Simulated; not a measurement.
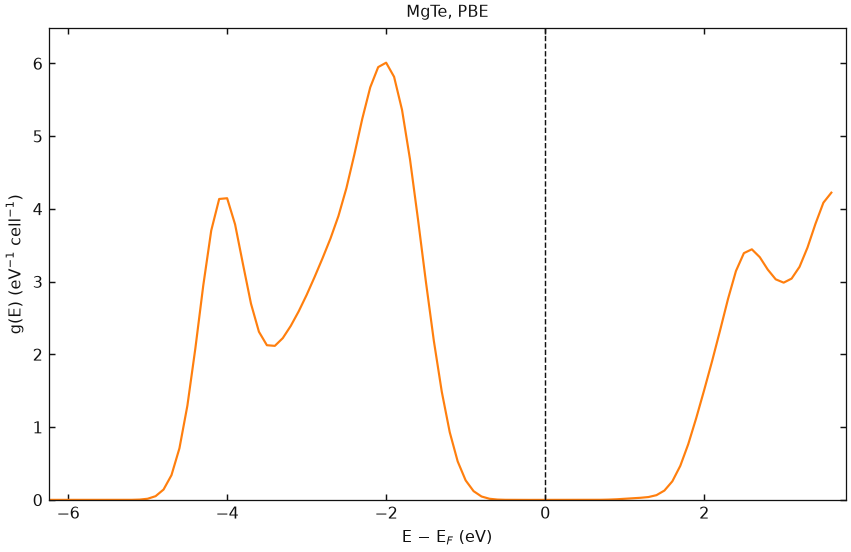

Density of states. Energies are counted from the Fermi level. The DOS curve is built from the levels of the k mesh with Gaussians 0.55 eV wide, which also blur the band edges; ripples of that width can come from the mesh.

System: wurtzite MgTe, space group P6_3mc, 4 atoms in the cell, relaxed with r2SCAN.

```cif
data_structure
_symmetry_space_group_name_H-M 'P 1'
_symmetry_Int_Tables_number 1
_cell_length_a 4.5777
_cell_length_b 4.5777
_cell_length_c 7.4548
_cell_angle_alpha 90.000
_cell_angle_beta 90.000
_cell_angle_gamma 120.000
_cell_volume 135.29
loop_
_atom_site_label
_atom_site_type_symbol
_atom_site_fract_x
_atom_site_fract_y
_atom_site_fract_z
_atom_site_occupancy
Mg1 Mg 0.33333 0.66667 0.99689 1
Mg2 Mg 0.66667 0.33333 0.49689 1
Te1 Te 0.33333 0.66667 0.37311 1
Te2 Te 0.66667 0.33333 0.87311 1
```

Method: PBE, built-in PAW set, no spin polarisation, no spin-orbit coupling, 6×6×4 k mesh, 420 eV cutoff, Fermi-Dirac smearing of 0.02 eV.

> Metal or insulator, going by the density of states?

There is a gap; over the k points computed it is 2.46 eV (direct to within 0.02 eV).

> Where is the tallest peak of the filled states in the window?

Within the window shown, the tallest peak of the filled states lies 0.8 eV under the valence-band top, at about 6 states per eV and cell.

Spin-orbit coupling is left out, which matters for Te. LDA, GGA and most meta-GGA functionals understate gaps.

The PBE band structure behind this (4 atoms in its input) needed 9.2 s on 2 threads of AMD EPYC 7R13 (Zen 3). Command: `dft run input.yaml --threads 2 --pin off --max-ram 29491MiB --backend cpu --events-out ev --progress --plain --runs-dir out`. The host was shared, so the time is rough. The program was a development build.
